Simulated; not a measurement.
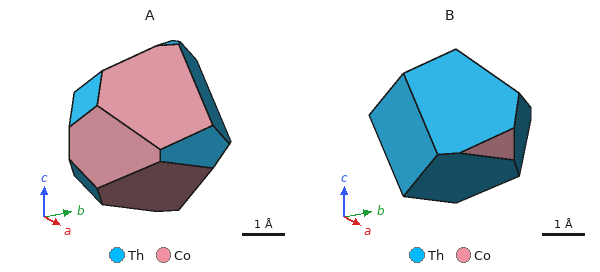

Computed Voronoi cells of the 2 sites of this structure, drawn to one scale and in one orientation; each face has the colour of the neighbour behind it.

ThCo, space group Cmcm (No. 63), a = 3.740 Å, b = 10.880 Å, c = 4.160 Å, α = 90.00°, β = 90.00°, γ = 90.00°

```csv
site,Wyckoff,x,y,z
Th,4c,0.5000,0.6360,0.2500
Co,4c,0.5000,0.9160,0.2500
```

Geometry: the structure of a calculation's input, shown in its standard cell.

**Which cell belongs to which site?**

A is Th (15 faces above 1 % of the solid angle, 22.9 Å³, mostly facing Co); B is Co (11 faces above 1 % of the solid angle, 19.5 Å³, mostly facing Th).

Cost: the run behind this (8 atoms in its input) took 2.3 min of wall time on 2 threads (processor not recorded). The program was a development build.
